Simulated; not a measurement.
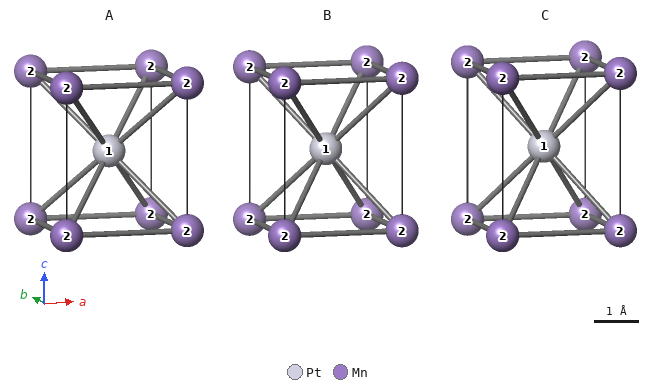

3 geometries from one relaxation of solid MnPt (set up in P4/mmm), in shuffled order. The picture is a ball-and-stick view of the cell of the calculation, seen slightly off an axis.

The run lets cell and atoms move.

Method: Kohn-Sham DFT of a periodic cell, PBEsol, built-in PAW. (plane-wave cutoff 420 eV; k-point mesh 9 × 9 × 7; occupations fermi-dirac; smearing width 0.05 eV; collinear spin; cell and atoms relaxed; force threshold 0.01 eV/Å; at most 40 steps)

Order the frames from highest to lowest energy.

C, B, A. They are steps 0, 1, 7, at +15.7 meV per atom, +8.3 meV per atom relative to the last. Over 5 accepted moves (7 points after the start) the energy falls by 15.7 meV per atom. All forces vanish by symmetry, so only the cell relaxes. The pressure goes from −4.15 to 0.00 GPa. The line search rejected the trial step at point 3 of the run, counted from 0. At 1 point the geometry stayed and the basis and grid were re-selected for the new cell (energy shift of 0.1 meV per atom at most each time). No atom moves by more than 0.005 Å relative to the cell. The volume changes by −1.4 %, with a = b 2.830 → 2.902 Å (+2.5 %), c 3.660 → 3.434 Å (−6.2 %). Some distances before and after: Pt1–Pt1 2.830 → 2.902 Å, Mn2–Mn2 2.830 → 2.902 Å, Pt1–Mn2 2.712 → 2.675 Å. The space group stays P4/mmm (No. 123). The run took 20 s on 2 threads of Arm Neoverse V2, with other jobs on the host, peak memory 0.36 GiB.

Limits of the set-up: only the magnetic order of this start and cell was tried (total moment 4.4 μB per cell).
